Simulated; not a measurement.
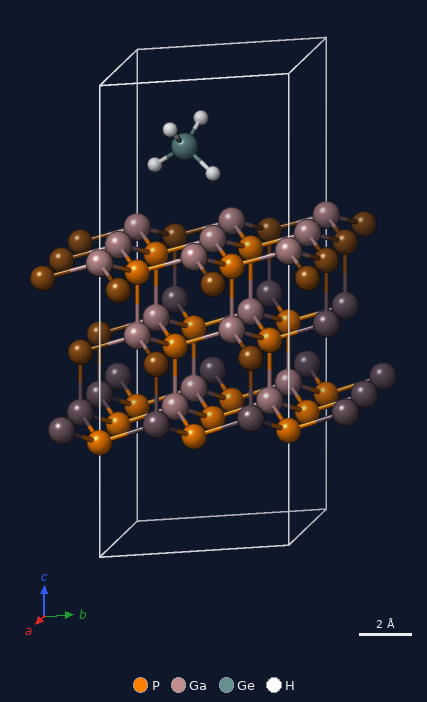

Figure 1. The input geometry (ball-and-stick view of the cell of the calculation, with the vacuum cut short, seen slightly off an axis; neighbours outside the cell are drawn fainter). An atom can appear more than once, as a periodic image.

## Geometry relaxation, with input and output: Ga12GeP12H4 (part 1 of 5)

The run: geometry relaxation of Ga12GeP12H4 (slab, 29 atoms in the cell). Method and program: DFT PBE+D3(BJ), scalar-relativistic, plane waves, PAW, no spin polarisation.

The structure derives from an entry of the Crystallography Open Database. The input holds or restrains some coordinates. Forces given for the steps count only the free coordinates. It belongs to a series of runs on one base structure; here: 1 GeH4 a cell, tilted, over a top Ga site.

### Output
```
Engine: dft, x86_64-unknown-linux-gnu
Pseudopotentials: kind: paw
Pseudopotential: P, paw, valence charge 5, recommended cutoff 420 eV (normal), P.paw
Pseudopotential: Ga, paw, valence charge 13, recommended cutoff 420 eV (normal), Ga.paw
Pseudopotential: Ge, paw, valence charge 14, recommended cutoff 420 eV (normal), Ge.paw
Pseudopotential: H, paw, valence charge 1, recommended cutoff 420 eV (normal), H.paw
Functional definition: PBE
  parameter kappa = 0.804
  parameter beta = 0.06672455060314922
  exchange = pbe_x(kappa = kappa, mu = beta*pi^2/3)
  correlation = pbe_c(beta = beta)
Crystal: 29 atoms, lattice volume = 1384.237 Å³
Basis set: ecut = 420 eV, 27061 PW (Γ), exchange–correlation on 108×108×384 points (8 copies of the dense FFT grid, shifted against one another)
Bands: 146, of which v1, the nominal top of the filled ones, is band 117 counted from 1 (116 counted from 0)
Symmetry: 1 space group operations
Space group: P1 (ITA 1), of the structure as read, at distance tolerance 1.1e-4 Å
k-points: 5 of 9 (time reversal used)
Non-local potential: P, projectors of the file, l = 0: 2, l = 1: 2, l = 2: 2
Non-local potential: Ga, projectors of the file, l = 0: 2, l = 1: 2, l = 2: 3, l = 3: 1
Non-local potential: Ge, projectors of the file, l = 0: 2, l = 1: 2, l = 2: 3, l = 3: 1
Non-local potential: H, projectors of the file, l = 0: 2, l = 1: 1
PAW form: soft (Blöchl's): semilocal exchange-correlation on the pseudo side does not see the compensation charge
PAW one-centre angular grid: P, 110 points (default); XC on 64 Gauss nodes
PAW one-centre angular grid: Ga, 590 points (default); XC on 64 Gauss nodes
PAW one-centre angular grid: Ge, 590 points (default); XC on 64 Gauss nodes
PAW one-centre angular grid: H, 110 points (default); XC on 64 Gauss nodes
Initial density: superposition of atomic densities (neutral atoms: chi_scale 0, normalization atom), corrected by the library's trained network
Initial wavefunctions: pseudopotential atomic-orbital guess
Functional: x = pbe(κ = 0.804, μ = 0.2195149727645171), c = pbe(β = 0.06672455060314922)
SCF iter   1: F=—  HF=-58830.180682 eV  |F-HF|=—  |Δ(HF+E_count)|=         —  Δρ=2.18e-3  dr2=1.32e0  ethr=1.77e-3  p=0.600 e·Å  D=7.84e-2 V/Å  ΔV_dip=-2.11 eV  dr2_dipole=7.15e-1  V_vac-E_F(+/−)=3.80/5.91 eV  ⟨swp⟩=8.8  Hψ=3729  notcnv=0  defer=55
efield: sawtooth ramp at fractional position 0.9895 (placed from the atoms, in the widest stretch of the axis that holds none; the zero of the levels goes with the place), width 0.0400; the density the first Hamiltonian is built on has a dipole p = 0.600 e·Å; the dipole correction subtracts the counter field D = 7.84e-2 V/Å, which shifts the + side's vacuum level by -2.11 eV against the − side's; the planar-averaged density in the ramp window peaks in size at 2.2e-5 e/Å³
preconditioner: auto → LDOS  [insulator: Δε(μ)=0.080 eV  Ē_g=13.417 eV  σ=0.050 eV  W_gap=0.72  n_scr=214 (ndim 8)  ℏωp=14.9 eV  f_vac=0.563  D(μ)=8.09/eV (n_scr^D=26)  ε∞_Penn≈2.2  β→1.0]
SCF iter   2: F=—  HF=-58830.111384 eV  |F-HF|=—  |Δ(HF+E_count)|=   6.93e-2  Δρ=2.69e-3  dr2=1.39e0  ethr=5.63e-4  p=0.836 e·Å  D=1.09e-1 V/Å  ΔV_dip=-2.94 eV  dr2_dipole=6.53e-1  V_vac-E_F(+/−)=3.21/6.15 eV  ⟨swp⟩=2.0  Hψ=865  notcnv=0  defer=110
SCF iter   3: F=—  HF=-58830.082567 eV  |F-HF|=—  |Δ(HF+E_count)|=   2.88e-2  Δρ=5.68e-4  dr2=1.50e-2  ethr=5.63e-4  p=0.764 e·Å  D=9.99e-2 V/Å  ΔV_dip=-2.69 eV  dr2_dipole=1.66e-3  V_vac-E_F(+/−)=3.35/6.04 eV  ⟨swp⟩=1.2  Hψ=669  notcnv=0  defer=103
SCF iter   4: F=—  HF=-58830.080991 eV  |F-HF|=—  |Δ(HF+E_count)|=   1.58e-3  Δρ=4.10e-4  dr2=7.40e-3  ethr=6.40e-6  p=0.797 e·Å  D=1.04e-1 V/Å  ΔV_dip=-2.81 eV  dr2_dipole=9.64e-4  V_vac-E_F(+/−)=3.24/6.04 eV  ⟨swp⟩=2.0  Hψ=1260  notcnv=0  defer=110
SCF iter   5: F=—  HF=-58830.080295 eV  |F-HF|=—  |Δ(HF+E_count)|=   6.95e-4  Δρ=2.65e-4  dr2=8.42e-3  ethr=3.16e-6  p=0.806 e·Å  D=1.05e-1 V/Å  ΔV_dip=-2.84 eV  dr2_dipole=3.22e-3  V_vac-E_F(+/−)=3.21/6.05 eV  ⟨swp⟩=2.0  Hψ=1078  notcnv=0  defer=110
SCF iter   6: F=—  HF=-58830.080054 eV  |F-HF|=—  |Δ(HF+E_count)|=   2.41e-4  Δρ=1.25e-4  dr2=1.82e-3  ethr=3.16e-6  p=0.809 e·Å  D=1.06e-1 V/Å  ΔV_dip=-2.85 eV  dr2_dipole=6.93e-4  V_vac-E_F(+/−)=3.19/6.04 eV  ⟨swp⟩=2.0  Hψ=712  notcnv=0  defer=110
SCF iter   7: F=—  HF=-58830.079984 eV  |F-HF|=—  |Δ(HF+E_count)|=   7.01e-5  Δρ=4.17e-5  dr2=7.48e-5  ethr=7.79e-7  p=0.809 e·Å  D=1.06e-1 V/Å  ΔV_dip=-2.85 eV  dr2_dipole=6.50e-6  V_vac-E_F(+/−)=3.19/6.04 eV  ⟨swp⟩=1.4  Hψ=657  notcnv=0  defer=110
SCF iter   8: F=-58830.079972 eV  HF=-58830.079985 eV  |F-HF|=1.27e-5  |Δ(HF+E_count)|=   6.95e-7  Δρ=1.85e-5  dr2=1.72e-5  ethr=1.71e-8  p=0.809 e·Å  D=1.06e-1 V/Å  ΔV_dip=-2.85 eV  dr2_dipole=3.04e-8  V_vac-E_F(+/−)=3.19/6.04 eV  ⟨swp⟩=25.0  Hψ=9285  notcnv=0
SCF 1 converged in 8 iterations: F = -58830.079972 eV  dr2 = 1.72e-5
  greatest PAW one-centre occupation: 0.998 electrons in one spin orbital (limit 2), on the Ge atom at site 24 (counted from 0), in its partial waves of l = 2
relax step   1: F+E_penalty+E_count = -58830.07997199 eV  Δ(F+E_penalty+E_count) = +0.000e0 eV  max|allowed force component| = 2.721e-1 eV/Å  Δτ_max = 0.0000 Å  (8 SCF iters, dr2 threshold 4.00e-5 eV, accepted)
Initial density: handed on by an earlier stage of this run
Initial wavefunctions: those handed on with the density
iter 1 solved again at ethr=7.30e-5 eV; its pass at ethr=3.10e-3 eV (dr2=1.71e-1 eV) is discarded
SCF iter   1: F=—  HF=-58830.133249 eV  |F-HF|=—  |Δ(HF+E_count)|=         —  Δρ=3.86e-3  dr2=1.74e-1  ethr=7.30e-5  p=0.809 e·Å  D=1.06e-1 V/Å  ΔV_dip=-2.85 eV  dr2_dipole=1.07e-2  V_vac-E_F(+/−)=3.21/6.06 eV  ⟨swp⟩=1.8  Hψ=2339  notcnv=0  defer=109
efield: sawtooth ramp at fractional position 0.9895 (handed on by an earlier solve), width 0.0400; the density the first Hamiltonian is built on has a dipole p = 0.809 e·Å; the dipole correction subtracts the counter field D = 1.06e-1 V/Å, which shifts the + side's vacuum level by -2.85 eV against the − side's; the planar-averaged density in the ramp window peaks in size at 3.1e-6 e/Å³
preconditioner: auto → LDOS  [metal: Δε(μ)=0.038 eV  Ē_g=13.318 eV  σ=0.050 eV  W_gap=0.38  n_scr=214 (ndim 8)  ℏωp=14.9 eV  f_vac=0.564  D(μ)=11.39/eV (n_scr^D=52)  β→1.0]
SCF iter   2: F=—  HF=-58830.112414 eV  |F-HF|=—  |Δ(HF+E_count)|=   2.08e-2  Δρ=8.24e-4  dr2=2.70e-2  ethr=7.30e-5  p=0.838 e·Å  D=1.10e-1 V/Å  ΔV_dip=-2.95 eV  dr2_dipole=2.97e-3  V_vac-E_F(+/−)=3.08/6.03 eV  ⟨swp⟩=2.2  Hψ=1278  notcnv=0  defer=109
SCF iter   3: F=—  HF=-58830.108925 eV  |F-HF|=—  |Δ(HF+E_count)|=   3.49e-3  Δρ=3.36e-4  dr2=9.70e-3  ethr=1.16e-5  p=0.822 e·Å  D=1.07e-1 V/Å  ΔV_dip=-2.90 eV  dr2_dipole=2.32e-3  V_vac-E_F(+/−)=3.15/6.05 eV  ⟨swp⟩=3.0  Hψ=1235  notcnv=0  defer=109
SCF iter   4: F=—  HF=-58830.108366 eV  |F-HF|=—  |Δ(HF+E_count)|=   5.59e-4  Δρ=1.76e-4  dr2=2.47e-3  ethr=4.14e-6  p=0.823 e·Å  D=1.08e-1 V/Å  ΔV_dip=-2.90 eV  dr2_dipole=5.55e-4  V_vac-E_F(+/−)=3.15/6.04 eV  ⟨swp⟩=2.0  Hψ=677  notcnv=0  defer=109
SCF iter   5: F=—  HF=-58830.108430 eV  |F-HF|=—  |Δ(HF+E_count)|=   6.35e-5  Δρ=1.14e-4  dr2=1.16e-3  ethr=1.05e-6  p=0.825 e·Å  D=1.08e-1 V/Å  ΔV_dip=-2.91 eV  dr2_dipole=2.73e-4  V_vac-E_F(+/−)=3.14/6.04 eV  ⟨swp⟩=2.0  Hψ=903  notcnv=0  defer=110
SCF iter   6: F=—  HF=-58830.108343 eV  |F-HF|=—  |Δ(HF+E_count)|=   8.66e-5  Δρ=4.50e-5  dr2=1.52e-4  ethr=4.94e-7  p=0.826 e·Å  D=1.08e-1 V/Å  ΔV_dip=-2.91 eV  dr2_dipole=4.03e-5  V_vac-E_F(+/−)=3.13/6.04 eV  ⟨swp⟩=2.0  Hψ=1192  notcnv=0  defer=110
SCF iter   7: F=—  HF=-58830.108342 eV  |F-HF|=—  |Δ(HF+E_count)|=   1.36e-6  Δρ=1.98e-5  dr2=1.91e-5  ethr=6.48e-8  p=0.827 e·Å  D=1.08e-1 V/Å  ΔV_dip=-2.91 eV  dr2_dipole=9.97e-7  V_vac-E_F(+/−)=3.13/6.04 eV  ⟨swp⟩=2.0  Hψ=803  notcnv=0  defer=110
SCF iter   8: F=-58830.108339 eV  HF=-58830.108341 eV  |F-HF|=2.33e-6  |Δ(HF+E_count)|=   2.67e-7  Δρ=9.02e-6  dr2=4.08e-6  ethr=1.98e-9  p=0.827 e·Å  D=1.08e-1 V/Å  ΔV_dip=-2.91 eV  dr2_dipole=1.16e-9  V_vac-E_F(+/−)=3.13/6.04 eV  ⟨swp⟩=21.8  Hψ=8136  notcnv=0
SCF 2 converged in 8 iterations: F = -58830.108339 eV  dr2 = 4.08e-6
relax step   2: F+E_penalty+E_count = -58830.10833898 eV  Δ(F+E_penalty+E_count) = -2.837e-2 eV  max|allowed force component| = 1.751e-1 eV/Å  Δτ_max = 0.1608 Å  (8 SCF iters, dr2 threshold 4.63e-6 eV, accepted)
[... from here on the SCF iterations and repeated set-up lines of each step are left out, up to the last step ...]
SCF 3 converged in 12 iterations: F = -58830.155453 eV  dr2 = 5.44e-7
relax step   3: F+E_penalty+E_count = -58830.15545337 eV  Δ(F+E_penalty+E_count) = -4.711e-2 eV  max|allowed force component| = 2.575e-1 eV/Å  Δτ_max = 0.1916 Å  (12 SCF iters, dr2 threshold 1.92e-6 eV, accepted)
SCF 4 converged in 10 iterations: F = -58830.185785 eV  dr2 = 1.76e-5
relax step   4: F+E_penalty+E_count = -58830.18578505 eV  Δ(F+E_penalty+E_count) = -3.033e-2 eV  max|allowed force component| = 2.634e-1 eV/Å  Δτ_max = 0.1951 Å  (10 SCF iters, dr2 threshold 2.75e-5 eV, accepted)
SCF 5 converged in 9 iterations: F = -58830.294973 eV  dr2 = 3.95e-5
relax step   5: F+E_penalty+E_count = -58830.29497349 eV  Δ(F+E_penalty+E_count) = -1.092e-1 eV  max|allowed force component| = 4.909e-1 eV/Å  Δτ_max = 0.1967 Å  (9 SCF iters, dr2 threshold 6.94e-5 eV, accepted)
SCF 6 converged in 9 iterations: F = -58830.457990 eV  dr2 = 4.46e-5
relax step   6: F+E_penalty+E_count = -58830.45798974 eV  Δ(F+E_penalty+E_count) = -1.630e-1 eV  max|allowed force component| = 6.447e-1 eV/Å  Δτ_max = 0.1943 Å  (9 SCF iters, dr2 threshold 1.00e-4 eV, accepted)
SCF 7 converged in 10 iterations: F = -58830.630402 eV  dr2 = 2.38e-5
relax step   7: F+E_penalty+E_count = -58830.63040199 eV  Δ(F+E_penalty+E_count) = -1.724e-1 eV  max|allowed force component| = 3.305e-1 eV/Å  Δτ_max = 0.1920 Å  (10 SCF iters, dr2 threshold 1.00e-4 eV, accepted)
SCF 8 converged in 11 iterations: F = -58830.686771 eV  dr2 = 1.54e-5
relax step   8: F+E_penalty+E_count = -58830.68677125 eV  Δ(F+E_penalty+E_count) = -5.637e-2 eV  max|allowed force component| = 1.424e-1 eV/Å  Δτ_max = 0.1927 Å  (11 SCF iters, dr2 threshold 2.87e-5 eV, accepted)
SCF 9 converged in 8 iterations: F = -58830.701819 eV  dr2 = 2.35e-6
relax step   9: F+E_penalty+E_count = -58830.70181874 eV  Δ(F+E_penalty+E_count) = -1.505e-2 eV  max|allowed force component| = 1.504e-1 eV/Å  Δτ_max = 0.2000 Å  (8 SCF iters, dr2 threshold 3.76e-6 eV, accepted)
SCF 10 converged in 12 iterations: F = -58830.592262 eV  dr2 = 3.87e-6
relax step  10: F+E_penalty+E_count = -58830.59226218 eV  Δ(F+E_penalty+E_count) = +1.096e-1 eV  max|allowed force component| = 9.249e-1 eV/Å  Δτ_max = 0.1956 Å  (12 SCF iters, dr2 threshold 4.20e-6 eV, rejected (line search))
SCF 11 converged in 16 iterations: F = -58830.714581 eV  dr2 = 3.38e-8
relax step  11: F+E_penalty+E_count = -58830.71458108 eV  Δ(F+E_penalty+E_count) = -1.276e-2 eV  max|allowed force component| = 3.907e-2 eV/Å  Δτ_max = 0.0978 Å  (16 SCF iters, accepted)
SCF 12 converged in 11 iterations: F = -58830.718078 eV  dr2 = 7.17e-8
relax step  12: F+E_penalty+E_count = -58830.71807810 eV  Δ(F+E_penalty+E_count) = -3.497e-3 eV  max|allowed force component| = 2.400e-2 eV/Å  Δτ_max = 0.0800 Å  (11 SCF iters, accepted)
SCF 13 converged in 13 iterations: F = -58830.721880 eV  dr2 = 8.54e-9
relax step  13: F+E_penalty+E_count = -58830.72188009 eV  Δ(F+E_penalty+E_count) = -3.802e-3 eV  max|allowed force component| = 2.387e-2 eV/Å  Δτ_max = 0.1460 Å  (13 SCF iters, accepted)
SCF 14 converged in 12 iterations: F = -58830.726755 eV  dr2 = 6.39e-9
relax step  14: F+E_penalty+E_count = -58830.72675544 eV  Δ(F+E_penalty+E_count) = -4.875e-3 eV  max|allowed force component| = 6.753e-2 eV/Å  Δτ_max = 0.1946 Å  (12 SCF iters, accepted)
SCF 15 converged in 6 iterations: F = -58830.730555 eV  dr2 = 1.27e-6
relax step  15: F+E_penalty+E_count = -58830.73055522 eV  Δ(F+E_penalty+E_count) = -3.800e-3 eV  max|allowed force component| = 1.152e-1 eV/Å  Δτ_max = 0.1950 Å  (6 SCF iters, dr2 threshold 4.51e-6 eV, accepted)
SCF 16 converged in 5 iterations: F = -58830.733609 eV  dr2 = 3.77e-6
relax step  16: F+E_penalty+E_count = -58830.73360892 eV  Δ(F+E_penalty+E_count) = -3.054e-3 eV  max|allowed force component| = 1.225e-1 eV/Å  Δτ_max = 0.1519 Å  (5 SCF iters, dr2 threshold 1.33e-5 eV, accepted)
SCF 17 converged in 5 iterations: F = -58830.737498 eV  dr2 = 6.01e-6
relax step  17: F+E_penalty+E_count = -58830.73749763 eV  Δ(F+E_penalty+E_count) = -3.889e-3 eV  max|allowed force component| = 1.242e-1 eV/Å  Δτ_max = 0.1482 Å  (5 SCF iters, dr2 threshold 1.50e-5 eV, accepted)
SCF 18 converged in 5 iterations: F = -58830.741790 eV  dr2 = 1.41e-5
relax step  18: F+E_penalty+E_count = -58830.74178998 eV  Δ(F+E_penalty+E_count) = -4.292e-3 eV  max|allowed force component| = 1.151e-1 eV/Å  Δτ_max = 0.1822 Å  (5 SCF iters, dr2 threshold 1.54e-5 eV, accepted)
SCF 19 converged in 5 iterations: F = -58830.744644 eV  dr2 = 7.35e-6
relax step  19: F+E_penalty+E_count = -58830.74464436 eV  Δ(F+E_penalty+E_count) = -2.854e-3 eV  max|allowed force component| = 1.139e-1 eV/Å  Δτ_max = 0.1579 Å  (5 SCF iters, dr2 threshold 1.14e-5 eV, accepted)
SCF 20 converged in 5 iterations: F = -58830.747257 eV  dr2 = 5.83e-6
relax step  20: F+E_penalty+E_count = -58830.74725657 eV  Δ(F+E_penalty+E_count) = -2.612e-3 eV  max|allowed force component| = 1.078e-1 eV/Å  Δτ_max = 0.1250 Å  (5 SCF iters, dr2 threshold 1.11e-5 eV, accepted)
SCF 21 converged in 6 iterations: F = -58830.749882 eV  dr2 = 1.17e-6
relax step  21: F+E_penalty+E_count = -58830.74988248 eV  Δ(F+E_penalty+E_count) = -2.626e-3 eV  max|allowed force component| = 6.857e-2 eV/Å  Δτ_max = 0.1617 Å  (6 SCF iters, dr2 threshold 1.04e-5 eV, accepted)
SCF 22 converged in 6 iterations: F = -58830.750999 eV  dr2 = 4.47e-7
relax step  22: F+E_penalty+E_count = -58830.75099899 eV  Δ(F+E_penalty+E_count) = -1.117e-3 eV  max|allowed force component| = 3.682e-2 eV/Å  Δτ_max = 0.1533 Å  (6 SCF iters, dr2 threshold 1.90e-6 eV, accepted)
iter 1 solved again at ethr=1.92e-10 eV; its pass at ethr=3.10e-3 eV (dr2=4.48e-7 eV) is discarded
SCF iter   1: F=—  HF=-58830.750947 eV  |F-HF|=—  |Δ(HF+E_count)|=         —  Δρ=3.67e-6  dr2=4.48e-7  ethr=1.92e-10  p=0.756 e·Å  D=9.88e-2 V/Å  ΔV_dip=-2.66 eV  dr2_dipole=1.07e-8  V_vac-E_F(+/−)=3.53/6.19 eV  ⟨swp⟩=1.0  Hψ=1720  notcnv=0
efield: sawtooth ramp at fractional position 0.9895 (handed on by an earlier solve), width 0.0400; the density the first Hamiltonian is built on has a dipole p = 0.756 e·Å; the dipole correction subtracts the counter field D = 9.88e-2 V/Å, which shifts the + side's vacuum level by -2.66 eV against the − side's; the planar-averaged density in the ramp window peaks in size at 1.9e-6 e/Å³
preconditioner: auto → LDOS  [metal: Δε(μ)=0.045 eV  Ē_g=13.333 eV  σ=0.050 eV  W_gap=0.46  n_scr=214 (ndim 8)  ℏωp=14.9 eV  f_vac=0.565  D(μ)=34.19/eV (n_scr^D=240)  β→1.0]
SCF iter   2: F=—  HF=-58830.750999 eV  |F-HF|=—  |Δ(HF+E_count)|=   5.20e-5  Δρ=2.22e-6  dr2=2.33e-7  ethr=1.91e-10  p=0.756 e·Å  D=9.88e-2 V/Å  ΔV_dip=-2.66 eV  dr2_dipole=7.50e-9  V_vac-E_F(+/−)=3.53/6.19 eV  ⟨swp⟩=2.2  Hψ=1202  notcnv=0
SCF iter   3: F=—  HF=-58830.750999 eV  |F-HF|=—  |Δ(HF+E_count)|=   6.58e-9  Δρ=1.48e-6  dr2=1.16e-7  ethr=9.94e-11  p=0.756 e·Å  D=9.88e-2 V/Å  ΔV_dip=-2.66 eV  dr2_dipole=9.63e-9  V_vac-E_F(+/−)=3.53/6.19 eV  ⟨swp⟩=2.0  Hψ=1200  notcnv=0
SCF iter   4: F=-58830.750999 eV  HF=-58830.750999 eV  |F-HF|=4.34e-8  |Δ(HF+E_count)|=   2.53e-9  Δρ=9.33e-7  dr2=6.32e-8  ethr=4.27e-11  p=0.756 e·Å  D=9.88e-2 V/Å  ΔV_dip=-2.66 eV  dr2_dipole=7.08e-9  V_vac-E_F(+/−)=3.53/6.19 eV  ⟨swp⟩=13.0  Hψ=5440  notcnv=0
SCF 23 converged in 4 iterations: F = -58830.750999 eV  dr2 = 6.32e-8
relax step  23: F+E_penalty+E_count = -58830.75099923 eV  Δ(F+E_penalty+E_count) = -2.464e-7 eV  max|allowed force component| = 3.682e-2 eV/Å  Δτ_max = 0.0000 Å  (4 SCF iters, accepted)
```

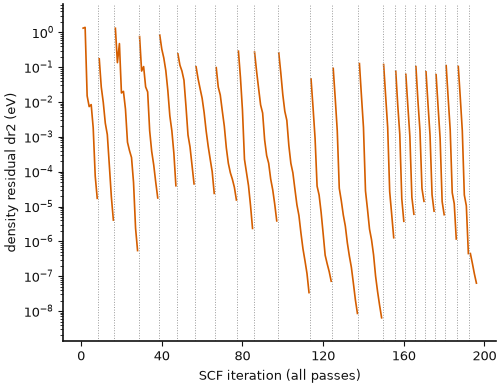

Figure 2. Convergence of the self-consistent field: density residual dr2 against the SCF iteration. The dotted lines part the SCF passes of the relaxation: geometry steps, rejected trials and re-solves on a re-selected basis. The 23 passes take 4 to 16 iterations each, 196 in all.

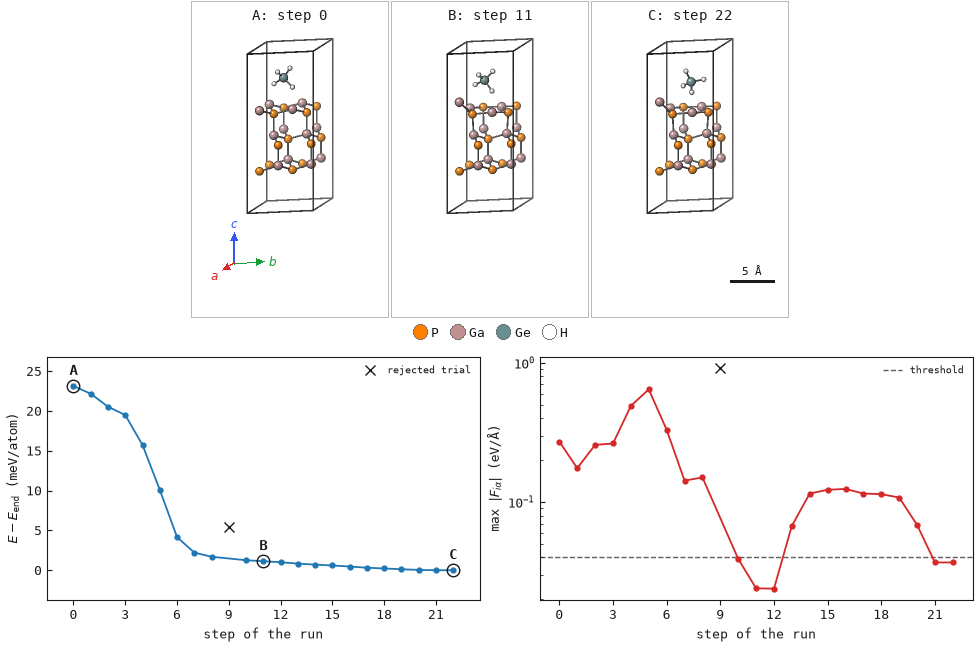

Figure 3. Frames of the restrained relaxation (ball-and-stick view of the cell of the calculation, with the vacuum cut short (origin shifted), seen slightly off an axis) above the curves, on which the letters mark them (the first geometry is step 0 here and step 1 in the log).

Cost: the PBE+D3(BJ) relaxation behind this (29 atoms in its input) took 12 min of wall time on 4 threads of Intel Xeon Platinum 8488C (Sapphire Rapids), with a peak memory of 4.2 GiB. Command: `dft run input.yaml --threads 4 --pin off --max-ram 10240MiB --backend cpu --events-out ev --progress --plain --runs-dir out`. The host was shared, and the program was a development build.
